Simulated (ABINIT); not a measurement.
Run report: AlN, geometry relaxation (part 2 of 2)

AlN (F-43m, 2 atoms in the cell); Kohn-Sham DFT of a periodic cell, LDA, PseudoDojo NC SR LDA v0.4.1 standard, no spin polarisation (ABINIT 10.8.3); cutoff 1142.88 eV, 8×8×8 k-mesh, fermi-dirac of 0.05 eV. The structure derives from a Materials Project entry.

Geometry of the input (Å; fractional positions):
```
0.0000  2.1840  2.1840
2.1840  0.0000  2.1840
2.1840  2.1840  0.0000
Al 0.0000  0.0000  0.0000
N  0.2500  0.2500  0.2500
```

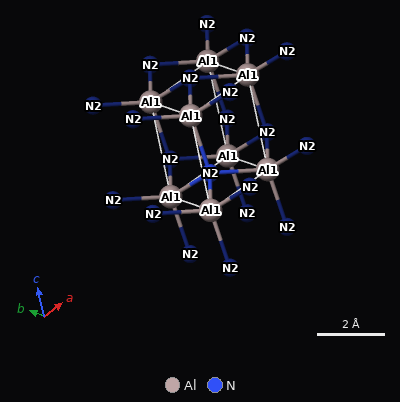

Figure 1. The geometry at step 2 of the log (ball-and-stick view of the cell of the calculation, seen slightly off an axis; neighbours outside the cell are drawn fainter; atoms are numbered from 1 in the order of the input).

**The program's output, continued**
```
 Cartesian coordinates (xcart) [bohr]
  0.00000000000000E+00  0.00000000000000E+00  0.00000000000000E+00
  2.05347160737603E+00  2.05347160737603E+00  2.05347160737603E+00
 Reduced coordinates (xred)
  0.00000000000000E+00  0.00000000000000E+00  0.00000000000000E+00
  2.50000000000000E-01  2.50000000000000E-01  2.50000000000000E-01
 Cartesian forces (fcart) [Ha/bohr]; max,rms= 0.00000E+00 0.00000E+00 (free atoms)
 -0.00000000000000E+00 -0.00000000000000E+00 -0.00000000000000E+00
 -0.00000000000000E+00 -0.00000000000000E+00 -0.00000000000000E+00
 Gradient of E wrt nuclear positions in reduced coordinates (gred)
  0.00000000000000E+00  0.00000000000000E+00  0.00000000000000E+00
  0.00000000000000E+00  0.00000000000000E+00  0.00000000000000E+00
 Scale of Primitive Cell (acell) [bohr]
  5.80809479419853E+00  5.80809479419853E+00  5.80809479419853E+00
 Real space primitive translations (rprimd) [bohr]
  0.00000000000000E+00  4.10694321475207E+00  4.10694321475207E+00
  4.10694321475207E+00  0.00000000000000E+00  4.10694321475207E+00
  4.10694321475207E+00  4.10694321475207E+00  0.00000000000000E+00
 Unitary Cell Volume (ucvol) [Bohr^3]=  1.38543479231819E+02
 Angles (23,13,12)= [degrees]
  6.00000000000000E+01  6.00000000000000E+01  6.00000000000000E+01
 Lengths [Bohr]
  5.80809479419853E+00  5.80809479419853E+00  5.80809479419853E+00
 Stress tensor in cartesian coordinates (strten) [Ha/bohr^3]
  6.46313365213437E-05  0.00000000000000E+00  0.00000000000000E+00
  0.00000000000000E+00  6.46313365213437E-05  0.00000000000000E+00
  0.00000000000000E+00  0.00000000000000E+00  6.46313365213432E-05
 Total energy (etotal) [Ha]= -1.28420064128060E+01

 Difference of energy with previous step (new-old):
           Absolute (Ha)=-2.35247E-04
           Relative     =-1.83187E-05

--- Iteration: ( 3/50) Internal Cycle: (1/1)
--------------------------------------------------------------------------------

---SELF-CONSISTENT-FIELD CONVERGENCE--------------------------------------------

--- !BeginCycle
iteration_state: {dtset: 1, itime: 3, icycle: 1, }
solver: {iscf: 7, nstep: 80, nline: 4, wfoptalg: 0, }
tolerances: {tolvrs: 1.00E-12, }
...

     iter   Etot(hartree)      deltaE(h)  residm     vres2
 ETOT  1  -12.841545331288    -1.284E+01 9.730E-04 3.832E+00
 ETOT  2  -12.841596002175    -5.067E-05 8.093E-06 2.926E+00
 ETOT  3  -12.842046232183    -4.502E-04 2.167E-05 1.259E-02
 ETOT  4  -12.842047731056    -1.499E-06 5.734E-07 2.669E-05
 ETOT  5  -12.842047732970    -1.913E-09 9.273E-08 1.048E-07
 ETOT  6  -12.842047732976    -6.231E-12 2.506E-08 9.312E-10
 ETOT  7  -12.842047732975     5.489E-13 5.566E-09 2.687E-11
 ETOT  8  -12.842047732976    -4.423E-13 1.684E-09 3.918E-14

 At SCF step    8       vres2   =  3.92E-14 < tolvrs=  1.00E-12 =>converged.

 Cartesian components of stress tensor (hartree/bohr^3)
  sigma(1 1)= -1.79545199E-06  sigma(3 2)=  0.00000000E+00
  sigma(2 2)= -1.79545199E-06  sigma(3 1)=  0.00000000E+00
  sigma(3 3)= -1.79545199E-06  sigma(2 1)=  0.00000000E+00

--- !ResultsGS
iteration_state: {dtset: 1, itime: 3, icycle: 1, }
comment   : Summary of ground state results
lattice_vectors:
- [  0.0000000,   4.0940114,   4.0940114, ]
- [  4.0940114,   0.0000000,   4.0940114, ]
- [  4.0940114,   4.0940114,   0.0000000, ]
lattice_lengths: [   5.78981,    5.78981,    5.78981, ]
lattice_angles: [ 60.000,  60.000,  60.000, ] # degrees, (23, 13, 12)
lattice_volume:   1.3723887E+02
convergence: {deltae: -4.423E-13, res2:  3.918E-14, residm:  1.684E-09, diffor: null, }
etotal    :  -1.28420477E+01
entropy   :   0.00000000E+00
fermie    :   2.64304180E-01
cartesian_stress_tensor: # hartree/bohr^3
- [ -1.79545199E-06,   0.00000000E+00,   0.00000000E+00, ]
- [  0.00000000E+00,  -1.79545199E-06,   0.00000000E+00, ]
- [  0.00000000E+00,   0.00000000E+00,  -1.79545199E-06, ]
pressure_GPa:   5.2824E-02
xred      :
- [  0.0000E+00,   0.0000E+00,   0.0000E+00, Al]
- [  2.5000E-01,   2.5000E-01,   2.5000E-01,  N]
cartesian_forces: # hartree/bohr
- [ -0.00000000E+00,  -0.00000000E+00,  -0.00000000E+00, ]
- [ -0.00000000E+00,  -0.00000000E+00,  -0.00000000E+00, ]
force_length_stats: {min:   0.00000000E+00, max:   0.00000000E+00, mean:   0.00000000E+00, }
...

 Integrated electronic density in atomic spheres:
 ------------------------------------------------
 Atom  Sphere_radius  Integrated_density
    1        2.00000          1.15609710
    2        2.00000          5.38307199

---OUTPUT-----------------------------------------------------------------------

 Cartesian coordinates (xcart) [bohr]
  0.00000000000000E+00  0.00000000000000E+00  0.00000000000000E+00
  2.04700569721147E+00  2.04700569721147E+00  2.04700569721147E+00
 Reduced coordinates (xred)
  0.00000000000000E+00  0.00000000000000E+00  0.00000000000000E+00
  2.50000000000000E-01  2.50000000000000E-01  2.50000000000000E-01
 Cartesian forces (fcart) [Ha/bohr]; max,rms= 0.00000E+00 0.00000E+00 (free atoms)
 -0.00000000000000E+00 -0.00000000000000E+00 -0.00000000000000E+00
 -0.00000000000000E+00 -0.00000000000000E+00 -0.00000000000000E+00
 Gradient of E wrt nuclear positions in reduced coordinates (gred)
  0.00000000000000E+00  0.00000000000000E+00  0.00000000000000E+00
  0.00000000000000E+00  0.00000000000000E+00  0.00000000000000E+00
 Scale of Primitive Cell (acell) [bohr]
  5.78980643850290E+00  5.78980643850290E+00  5.78980643850290E+00
 Real space primitive translations (rprimd) [bohr]
  0.00000000000000E+00  4.09401139442294E+00  4.09401139442294E+00
  4.09401139442294E+00  0.00000000000000E+00  4.09401139442294E+00
  4.09401139442294E+00  4.09401139442294E+00  0.00000000000000E+00
 Unitary Cell Volume (ucvol) [Bohr^3]=  1.37238871051514E+02
 Angles (23,13,12)= [degrees]
  6.00000000000000E+01  6.00000000000000E+01  6.00000000000000E+01
 Lengths [Bohr]
  5.78980643850290E+00  5.78980643850290E+00  5.78980643850290E+00
 Stress tensor in cartesian coordinates (strten) [Ha/bohr^3]
 -1.79545199228406E-06  0.00000000000000E+00  0.00000000000000E+00
  0.00000000000000E+00 -1.79545199228406E-06  0.00000000000000E+00
  0.00000000000000E+00  0.00000000000000E+00 -1.79545199228363E-06
 Total energy (etotal) [Ha]= -1.28420477329758E+01

 Difference of energy with previous step (new-old):
           Absolute (Ha)=-4.13202E-05
           Relative     =-3.21757E-06

--- Iteration: ( 4/50) Internal Cycle: (1/1)
--------------------------------------------------------------------------------

---SELF-CONSISTENT-FIELD CONVERGENCE--------------------------------------------

--- !BeginCycle
iteration_state: {dtset: 1, itime: 4, icycle: 1, }
solver: {iscf: 7, nstep: 80, nline: 4, wfoptalg: 0, }
tolerances: {tolvrs: 1.00E-12, }
...

     iter   Etot(hartree)      deltaE(h)  residm     vres2
 ETOT  1  -12.842047399439    -1.284E+01 7.621E-09 2.780E-03
 ETOT  2  -12.842047435158    -3.572E-08 4.406E-09 2.128E-03
 ETOT  3  -12.842047762894    -3.277E-07 1.556E-08 8.958E-06
 ETOT  4  -12.842047763962    -1.068E-09 3.528E-10 1.631E-08
 ETOT  5  -12.842047763963    -5.986E-13 4.851E-11 1.725E-10
 ETOT  6  -12.842047763963    -4.405E-13 2.782E-11 1.433E-12
 ETOT  7  -12.842047763963    -1.599E-13 1.100E-11 1.736E-14

 At SCF step    7       vres2   =  1.74E-14 < tolvrs=  1.00E-12 =>converged.

 Cartesian components of stress tensor (hartree/bohr^3)
  sigma(1 1)=  1.84266067E-08  sigma(3 2)=  0.00000000E+00
  sigma(2 2)=  1.84266067E-08  sigma(3 1)=  0.00000000E+00
  sigma(3 3)=  1.84266067E-08  sigma(2 1)=  0.00000000E+00

--- !ResultsGS
iteration_state: {dtset: 1, itime: 4, icycle: 1, }
comment   : Summary of ground state results
lattice_vectors:
- [  0.0000000,   4.0943577,   4.0943577, ]
- [  4.0943577,   0.0000000,   4.0943577, ]
- [  4.0943577,   4.0943577,   0.0000000, ]
lattice_lengths: [   5.79030,    5.79030,    5.79030, ]
lattice_angles: [ 60.000,  60.000,  60.000, ] # degrees, (23, 13, 12)
lattice_volume:   1.3727370E+02
convergence: {deltae: -1.599E-13, res2:  1.736E-14, residm:  1.100E-11, diffor: null, }
etotal    :  -1.28420478E+01
entropy   :   0.00000000E+00
fermie    :   2.64181868E-01
cartesian_stress_tensor: # hartree/bohr^3
- [  1.84266067E-08,   0.00000000E+00,   0.00000000E+00, ]
- [  0.00000000E+00,   1.84266067E-08,   0.00000000E+00, ]
- [  0.00000000E+00,   0.00000000E+00,   1.84266067E-08, ]
pressure_GPa:  -5.4213E-04
xred      :
- [  0.0000E+00,   0.0000E+00,   0.0000E+00, Al]
- [  2.5000E-01,   2.5000E-01,   2.5000E-01,  N]
cartesian_forces: # hartree/bohr
- [ -0.00000000E+00,  -0.00000000E+00,  -0.00000000E+00, ]
- [ -0.00000000E+00,  -0.00000000E+00,  -0.00000000E+00, ]
force_length_stats: {min:   0.00000000E+00, max:   0.00000000E+00, mean:   0.00000000E+00, }
...

 Integrated electronic density in atomic spheres:
 ------------------------------------------------
 Atom  Sphere_radius  Integrated_density
    1        2.00000          1.15614570
    2        2.00000          5.38321665

---OUTPUT-----------------------------------------------------------------------

 Cartesian coordinates (xcart) [bohr]
  0.00000000000000E+00  0.00000000000000E+00  0.00000000000000E+00
  2.04717886288463E+00  2.04717886288463E+00  2.04717886288463E+00
 Reduced coordinates (xred)
  0.00000000000000E+00  0.00000000000000E+00  0.00000000000000E+00
  2.50000000000000E-01  2.50000000000000E-01  2.50000000000000E-01
 Cartesian forces (fcart) [Ha/bohr]; max,rms= 0.00000E+00 0.00000E+00 (free atoms)
 -0.00000000000000E+00 -0.00000000000000E+00 -0.00000000000000E+00
 -0.00000000000000E+00 -0.00000000000000E+00 -0.00000000000000E+00
 Gradient of E wrt nuclear positions in reduced coordinates (gred)
  0.00000000000000E+00  0.00000000000000E+00  0.00000000000000E+00
  0.00000000000000E+00  0.00000000000000E+00  0.00000000000000E+00
 Scale of Primitive Cell (acell) [bohr]
  5.79029622498995E+00  5.79029622498995E+00  5.79029622498995E+00
 Real space primitive translations (rprimd) [bohr]
  0.00000000000000E+00  4.09435772576926E+00  4.09435772576926E+00
  4.09435772576926E+00  0.00000000000000E+00  4.09435772576926E+00
  4.09435772576926E+00  4.09435772576926E+00  0.00000000000000E+00
 Unitary Cell Volume (ucvol) [Bohr^3]=  1.37273703009200E+02
 Angles (23,13,12)= [degrees]
  6.00000000000000E+01  6.00000000000000E+01  6.00000000000000E+01
 Lengths [Bohr]
  5.79029622498995E+00  5.79029622498995E+00  5.79029622498995E+00
 Stress tensor in cartesian coordinates (strten) [Ha/bohr^3]
  1.84266067326452E-08  0.00000000000000E+00  0.00000000000000E+00
  0.00000000000000E+00  1.84266067330789E-08  0.00000000000000E+00
  0.00000000000000E+00  0.00000000000000E+00  1.84266067339463E-08
 Total energy (etotal) [Ha]= -1.28420477639634E+01

 Difference of energy with previous step (new-old):
           Absolute (Ha)=-3.09876E-08
           Relative     =-2.41298E-09

 At Broyd/MD step   4, gradients are converged :
  max grad (force/stress) = 1.8427E-06 < tolmxf= 2.0000E-05 ha/bohr (free atoms)

================================================================================

 ----iterations are completed or convergence reached----

 Mean square residual over all n,k,spin=   69.584E-15; max=  10.999E-12
 reduced coordinates (array xred) for    2 atoms
       0.000000000000      0.000000000000      0.000000000000
       0.250000000000      0.250000000000      0.250000000000
 rms dE/dt=  0.0000E+00; max dE/dt=  0.0000E+00; dE/dt below (all hartree)
    1       0.000000000000      0.000000000000      0.000000000000
    2       0.000000000000      0.000000000000      0.000000000000

 cartesian coordinates (angstrom) at end:
    1      0.00000000000000     0.00000000000000     0.00000000000000
    2      1.08332040014593     1.08332040014593     1.08332040014593

 cartesian forces (hartree/bohr) at end:
    1     -0.00000000000000    -0.00000000000000    -0.00000000000000
    2     -0.00000000000000    -0.00000000000000    -0.00000000000000
 frms,max,avg= 0.0000000E+00 0.0000000E+00   0.000E+00  0.000E+00  0.000E+00 h/b

 cartesian forces (eV/Angstrom) at end:
    1     -0.00000000000000    -0.00000000000000    -0.00000000000000
    2     -0.00000000000000    -0.00000000000000    -0.00000000000000
 frms,max,avg= 0.0000000E+00 0.0000000E+00   0.000E+00  0.000E+00  0.000E+00 e/A
 length scales=  5.790296224990  5.790296224990  5.790296224990 bohr
              =  3.064092804564  3.064092804564  3.064092804564 angstroms
 Fermi (or HOMO) energy (hartree) =   0.26418   Average Vxc (hartree)=  -0.40758
 Eigenvalues (hartree) for nkpt=  29  k points:
 kpt#   1, nband=  8, wtk=  0.00195, kpt=  0.0000  0.0000  0.0000 (reduced coord)
  -0.33892    0.21058    0.21058    0.21058    0.37446    0.67332    0.67332    0.67332
      occupation numbers for kpt#   1
   2.00000    2.00000    2.00000    2.00000    0.00000    0.00000    0.00000    0.00000
 prteigrs : prtvol=0 or 1, do not print more k-points.

--- !EnergyTerms
iteration_state     : {dtset: 1, itime: 4, icycle: 1, }
comment             : Components of total free energy in Hartree
kinetic             :  8.24904568846568E+00
hartree             :  2.76274607763930E+00
xc                  : -4.26219871087472E+00
Ewald energy        : -1.09872782053320E+01
psp_core            :  3.42799211101898E-01
local_psp           : -8.23319016887053E+00
non_local_psp       : -7.13971656092976E-01
internal            : -1.28420477639634E+01
'-kT*entropy'       :  5.49646850869538E-16
total_energy        : -1.28420477639634E+01
total_energy_eV     : -3.49449921894544E+02
band_energy         :  1.98206284633285E-01
...

 Cartesian components of stress tensor (hartree/bohr^3)
  sigma(1 1)=  1.84266067E-08  sigma(3 2)=  0.00000000E+00
  sigma(2 2)=  1.84266067E-08  sigma(3 1)=  0.00000000E+00
  sigma(3 3)=  1.84266067E-08  sigma(2 1)=  0.00000000E+00

-Cartesian components of stress tensor (GPa)         [Pressure= -5.4213E-04 GPa]
- sigma(1 1)=  5.42129487E-04  sigma(3 2)=  0.00000000E+00
- sigma(2 2)=  5.42129487E-04  sigma(3 1)=  0.00000000E+00
- sigma(3 3)=  5.42129487E-04  sigma(2 1)=  0.00000000E+00

== END DATASET(S) ==============================================================
================================================================================

 -outvars: echo values of variables after computation  --------
            acell      5.7902962250E+00  5.7902962250E+00  5.7902962250E+00 Bohr
           etotal     -1.2842047764E+01
            fcart     -0.0000000000E+00 -0.0000000000E+00 -0.0000000000E+00
                      -0.0000000000E+00 -0.0000000000E+00 -0.0000000000E+00
            rprim      0.0000000000E+00  7.0710678119E-01  7.0710678119E-01
                       7.0710678119E-01  0.0000000000E+00  7.0710678119E-01
                       7.0710678119E-01  7.0710678119E-01  0.0000000000E+00
           strten      1.8426606733E-08  1.8426606733E-08  1.8426606734E-08
                       0.0000000000E+00  0.0000000000E+00  0.0000000000E+00
           xangst      0.0000000000E+00  0.0000000000E+00  0.0000000000E+00
                       1.0833204001E+00  1.0833204001E+00  1.0833204001E+00
             xred      0.0000000000E+00  0.0000000000E+00  0.0000000000E+00
                       2.5000000000E-01  2.5000000000E-01  2.5000000000E-01
 Calculation completed.
```

**Trajectory as extended XYZ (Å, eV, eV/Å), 4 frames, from step=0 to step=3**
```
2
Lattice="0.0000 2.1840 2.1840 2.1840 0.0000 2.1840 2.1840 2.1840 0.0000" Properties=species:S:1:pos:R:3:forces:R:3 step=0 energy=-349.44239
Al    0.0000    0.0000    0.0000    0.0000   0.0000   0.0000
N     1.0920    1.0920    1.0920    0.0000   0.0000   0.0000
2
Lattice="0.0000 2.1733 2.1733 2.1733 0.0000 2.1733 2.1733 2.1733 0.0000" Properties=species:S:1:pos:R:3:forces:R:3 step=1 energy=-349.44880
Al    0.0000    0.0000    0.0000    0.0000   0.0000   0.0000
N     1.0866    1.0866    1.0866    0.0000   0.0000   0.0000
2
Lattice="0.0000 2.1665 2.1665 2.1665 0.0000 2.1665 2.1665 2.1665 0.0000" Properties=species:S:1:pos:R:3:forces:R:3 step=2 energy=-349.44992
Al    0.0000    0.0000    0.0000    0.0000   0.0000   0.0000
N     1.0832    1.0832    1.0832    0.0000   0.0000   0.0000
2
Lattice="0.0000 2.1666 2.1666 2.1666 0.0000 2.1666 2.1666 2.1666 0.0000" Properties=species:S:1:pos:R:3:forces:R:3 step=3 energy=-349.44992
Al    0.0000    0.0000    0.0000    0.0000   0.0000   0.0000
N     1.0833    1.0833    1.0833    0.0000   0.0000   0.0000
```

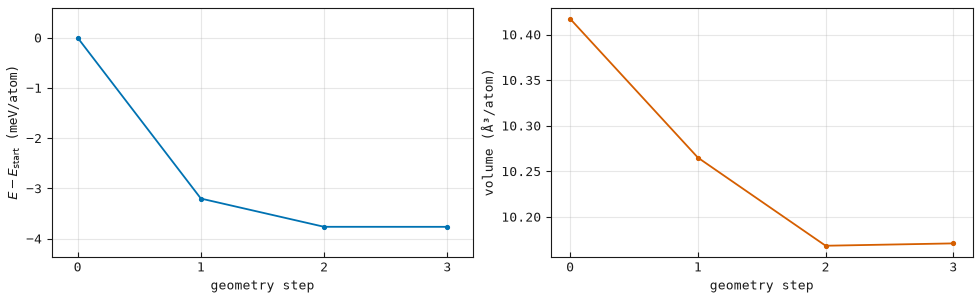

Figure 2. Progress of the relaxation, step by step (steps are counted from 0).

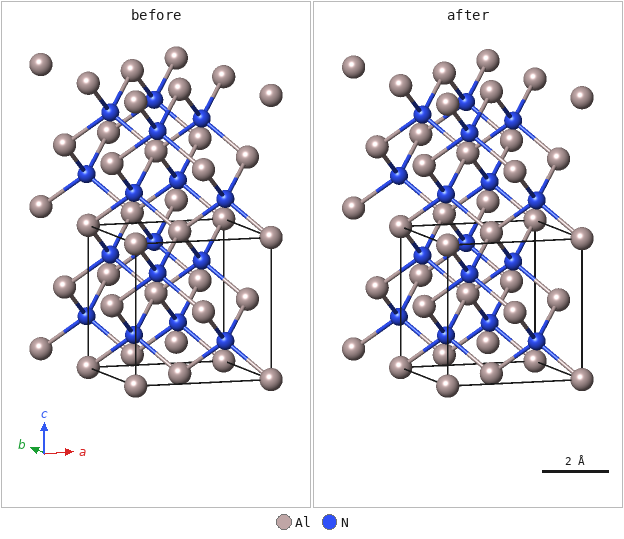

Figure 3. Before (left) and after (right) the relaxation, at one scale (ball-and-stick view of the cell 4 times as large as that of the calculation, set on its symmetry axes, repeated 1 × 2 × 2, seen slightly off an axis). Over 3 geometry steps the energy falls by 3.8 meV per atom. All forces vanish by symmetry, so only the cell relaxes. The atoms keep their places relative to the cell (all moves are under 0.005 Å). Cell: a = b = c 4.368 → 4.333 Å (−0.8 %). Volume −2.4 %. Among the contacts that change: Al1–N2 1.891 → 1.876 Å. The space group stays F-43m (No. 216). (Atoms are counted from 1 in the order of the input.)

**Results in brief**

```tsv
quantity	value
outcome	converged
space group (tolerance 0.01 Å)	F-43m (216)
electrons treated	8
free energy	−349.4499 eV
Fermi energy	7.189 eV
gap on the k-point mesh	3.27 eV
pressure	0.00 GPa
final volume	20.34 Å³
largest force (length of the vector) at the end	under 0.001 eV/Å
final cell	a = 3.064 Å, b = 3.064 Å, c = 3.064 Å, α = 60.00°, β = 60.00°, γ = 60.00°
```

Hardware used: one thread of Intel Xeon at 2.7 GHz. The host was shared with other jobs.
